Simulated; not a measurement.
# Energy of GaP along an even scaling of the cell

System: GaP (R-3m, 4 atoms in the cell).
Method: Kohn-Sham DFT of a periodic cell, PBEsol, built-in PAW, no spin polarisation.

The 7 runs differ only in the geometry, by an even scaling of the cell at fixed fractional positions. The structure derives from a Materials Project entry.

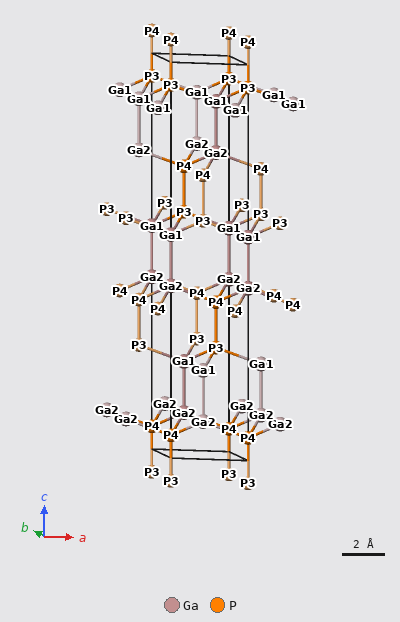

Figure 1. The structure of run 4 (ball-and-stick view of the cell 3 times as large as that of the calculation, set on its symmetry axes, seen slightly off an axis; neighbours outside the cell are drawn fainter; atoms are numbered from 1 in the order of the input).

**Input of run 4**
```yaml
crystal:
  lattice:
    - [1.9430151755, 1.1218003346, 6.4308101003]
    - [-1.9430151755, 1.1218003346, 6.4308101003]
    - [0.0, -2.2436006692, 6.4308101003]
  atoms:
    - { symbol: Ga, position: [0.564628, 0.564628, 0.564628] }
    - { symbol: Ga, position: [0.435372, 0.435372, 0.435372] }
    - { symbol: P, position: [0.942611, 0.942611, 0.942611] }
    - { symbol: P, position: [0.057389, 0.057389, 0.057389] }
hamiltonian:
  xc: pbesol
  pseudopotentials: { kind: paw }
kpoints:
  mp_grid: { grid: [8, 8, 8] }
scf:
  occupations: { method: fermi_dirac, width: 0.05 }
output:
  forces: true
  stress: true
  eigenvalues: true
```

Command:
```bash
dft run input.yaml --threads 2 --pin off --max-ram 5632MiB --backend cpu --events-out ev --progress --plain --runs-dir out
```

Lattice vectors (Å) and fractional positions of run 4:
```
   1.943015    1.121800    6.430810
  -1.943015    1.121800    6.430810
   0.000000   -2.243601    6.430810
Ga  0.564628  0.564628  0.564628
Ga  0.435372  0.435372  0.435372
P   0.942611  0.942611  0.942611
P   0.057389  0.057389  0.057389
```

Run 5 differs from it as follows:
```diff
-    - [1.9430151755, 1.1218003346, 6.4308101003]
-    - [-1.9430151755, 1.1218003346, 6.4308101003]
-    - [0.0, -2.2436006692, 6.4308101003]
+    - [1.9558832007, 1.1292296924, 6.4733994878]
+    - [-1.9558832007, 1.1292296924, 6.4733994878]
+    - [0.0, -2.2584593848, 6.4733994878]
```

**Results, with one run withheld**

| run | volume per atom (Å³) | free energy per atom, from the lowest run given (meV) | pressure (GPa) | gap on the mesh (eV) |
| --- | --- | --- | --- | --- |
| 1 | 19.764 | 2.70 | 1.93 | 0.72 |
| 2 | 20.185 | 0.00 | 0.16 | 0.73 |
| 3 | 20.605 | 1.69 | −1.42 | 0.73 |
| 4 | 21.026 | 7.29 | −2.82 | 0.73 |
| 5 | 21.446 | ? | ? | ? |
| 6 | 21.867 | 28.55 | −5.19 | 0.71 |
| 7 | 22.287 | 43.50 | −6.18 | 0.69 |

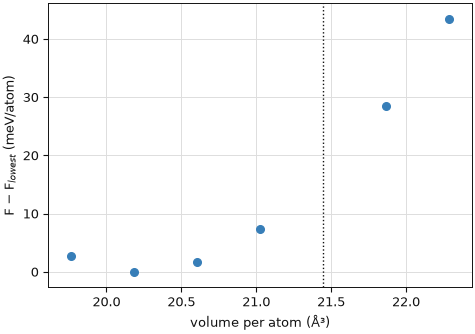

Figure 2. Free energy per atom of the runs given; the dotted line marks run 5.

What should run 5 give?

A cubic polynomial in V^(−2/3) (the Birch–Murnaghan form), fitted to the 6 runs given, misses them by under 0.01 meV per atom. With x = V^(−2/3) − 0.13169 Å⁻², it reads F = 5.6142 − 3716.5 x + 6.0992e+05 x² + 1.134e+06 x³ (meV per atom). At run 5 it gives 16.35 meV per atom, and the run itself gives 16.37. The slope of the fit gives a pressure −dF/dV of −4.07 GPa there, and the run prints −4.07 GPa. The fit has its minimum at 20.225 Å³ per atom, where V d²F/dV² gives 79.3 GPa. Cell shape and fractional positions are held, so this is the stiffness under even scaling; the relaxed bulk modulus wasn't computed. The gap on the mesh lies between 0.69 eV (run 7) and 0.73 eV (run 3); run 5 has 0.72 eV. These are gaps of this functional on this mesh, which can miss the band edges; they aren't the measured gap.

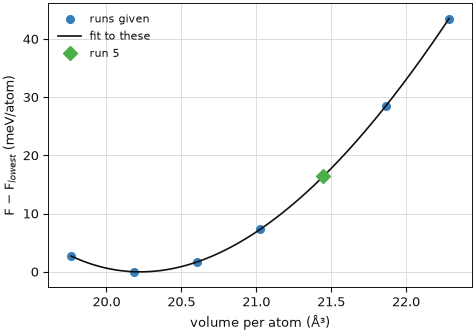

Figure 3. The fit and the withheld run.

**Output, shortened to warnings, some set-up lines, iterations and results (run 5)**
```
Basis set: ecut = 420 eV, 1713 PW (Γ), FFT grids on a1−a3, a2−a3, a3, exchange–correlation on 54×54×96 points (8 copies of the dense FFT grid, shifted against one another)
Symmetry: 12 space group operations
k-points: 65 of 512
Initial density: superposition of atomic densities (neutral atoms: chi_scale 0, normalization atom), corrected by the library's trained network
[...]
SCF iter   1: F=—  HF=-8967.548207 eV  |F-HF|=—  |Δ(HF+E_count)|=         —  Δρ=5.10e-3  dr2=6.07e-2  ethr=1.77e-3  ⟨swp⟩=6.4  Hψ=7321  notcnv=0
SCF iter   2: F=—  HF=-8967.531946 eV  |F-HF|=—  |Δ(HF+E_count)|=   1.63e-2  Δρ=2.01e-3  dr2=5.95e-3  ethr=1.69e-4  ⟨swp⟩=2.5  Hψ=2481  notcnv=0
SCF iter   3: F=—  HF=-8967.530941 eV  |F-HF|=—  |Δ(HF+E_count)|=   1.01e-3  Δρ=7.53e-4  dr2=6.61e-4  ethr=1.65e-5  ⟨swp⟩=2.0  Hψ=2604  notcnv=0
SCF iter   4: F=—  HF=-8967.530945 eV  |F-HF|=—  |Δ(HF+E_count)|=   3.90e-6  Δρ=4.04e-4  dr2=2.08e-4  ethr=1.84e-6  ⟨swp⟩=2.0  Hψ=2615  notcnv=0
SCF iter   5: F=—  HF=-8967.530967 eV  |F-HF|=—  |Δ(HF+E_count)|=   2.26e-5  Δρ=1.13e-4  dr2=1.49e-5  ethr=5.78e-7  ⟨swp⟩=2.0  Hψ=2644  notcnv=0
SCF iter   6: F=—  HF=-8967.530982 eV  |F-HF|=—  |Δ(HF+E_count)|=   1.43e-5  Δρ=3.15e-5  dr2=4.93e-7  ethr=4.15e-8  ⟨swp⟩=2.4  Hψ=2833  notcnv=0
SCF iter   7: F=-8967.530982 eV  HF=-8967.530982 eV  |F-HF|=5.94e-9  |Δ(HF+E_count)|=   4.15e-7  Δρ=3.41e-6  dr2=8.88e-9  ethr=2.78e-10  ⟨swp⟩=7.7  Hψ=7313  notcnv=0
SCF 1 converged in 7 iterations: F = -8967.530982 eV  dr2 = 8.88e-9
SCF converged after 7 iterations
Free energy (F): -8967.530982 eV
Harris-Foulkes:  -8967.530982 eV  (|F-HF|=5.94e-9)
Internal energy: -8967.530973 eV  (E = F + TS)
E sigma→0 (E₀):  -8967.530977 eV
Entropy (-TS):   -0.000009 eV (-0.002 meV/atom)
Fermi energy:    7.000060 eV
--- Per-component energies (eV) ---
  E_band       = -137.894002
  E_kinetic    = 369.594941
  E_local      = -4546.211432  (includes V_loc(G=0)·N_el)
  E_nonlocal   = 918.019428
  E_hartree    = 2096.146446
  E_xc         = -258.052215
  E_vxc        = -236.270120  (∫ρ·V_xc dr)
  E_paw        = -5005.712138  (= ΣΔE_a)
  E_vpaw       = -835.315167  (= ΣTr[D̂ρ^β])
  E_aug_tail   = -0.000212  (compensation charges beyond the density's cutoff)
  E_ewald      = -2543.133938
  E_core_change = 1.818148  (= ΣΔE_core)
  E_smearing   = -0.000009  (= −TS)
  E_closure    = -0.000000  (closes the sum)
  Σ components = -8967.530982   (vs F -8967.530982, Δ=0.00e0)
--- Forces (eV/Å), atoms counted from 1 ---
  atom   1  Ga    -0.00000000    -0.00000000    -0.01533114
  atom   2  Ga     0.00000000     0.00000000     0.01533114
  atom   3  P      0.00000000    -0.00000000    -0.04913879
  atom   4  P     -0.00000000     0.00000000     0.04913879
  max |Σ_I F_I| component: 4.34e-19 eV/Å
--- Stress (GPa, compression-positive) ---
       -4.112892       0.000000      -0.000000
        0.000000      -4.112892      -0.000000
       -0.000000      -0.000000      -3.998244
  P = ⅓ Tr σ = -4.0747 GPa (-40.747 kbar)
```
